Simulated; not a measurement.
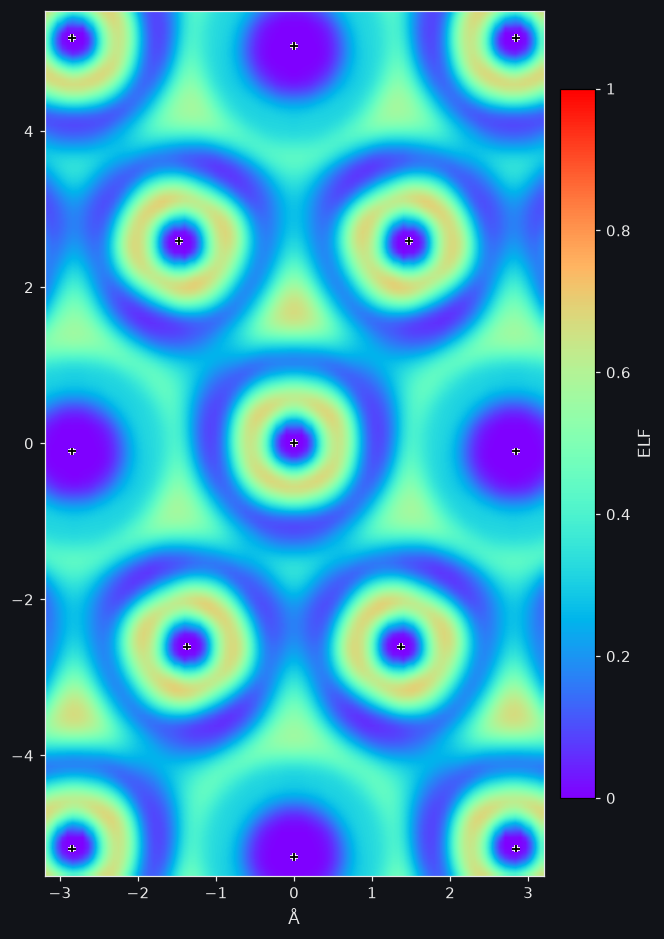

The ELF on a plane through atoms (crosses mark nuclei in the plane).

These are results of DFT PBEsol, scalar-relativistic, plane waves, PAW, not measurements.

Candidates:
A. Ti$_{3}$Sn, a = 5.69 Å, b = 10.39 Å, c = 4.69 Å, α = 90.00°, β = 90.00°, γ = 90.00°. Space group Cmcm; a cell that goes back to a database of computed crystals (as listed there, or changed since), not necessarily the ambient phase; computed without spin polarisation.
B. Bi$_{2}$Te$_{3}$, a = 4.42 Å, b = 4.42 Å, c = 29.84 Å, α = 90.00°, β = 90.00°, γ = 120.00°. Space group R3m; not relaxed (largest force 1.2 eV/Å).
C. NiGe, a = 5.31 Å, b = 3.44 Å, c = 5.74 Å, α = 90.00°, β = 90.00°, γ = 90.00°. Space group Pnma; computed without spin polarisation.

Which system is this?

Candidate A: Ti$_{3}$Sn on the (001) plane of the conventional cell, which holds Ti and Sn. Ti–Ti (2.75 Å): the ELF is about 0.20 at the midpoint (no localised pair shows between them). Ti–Sn (2.85 Å): the ELF is about 0.35 at the midpoint.

Wall time of the runs: PBEsol single point (2 runs, 5 to 8 atoms), 1.9 to 2.4 min each on 1 to 2 threads of virtual AMD Turin (Zen 5); PBEsol cell relaxation (8 atoms), 3.8 min on 2 threads of Intel Xeon Platinum 8259CL (Skylake/Cascade Lake). This isn't a like-for-like benchmark. The hosts were shared, so the times are rough. The program was a development build.
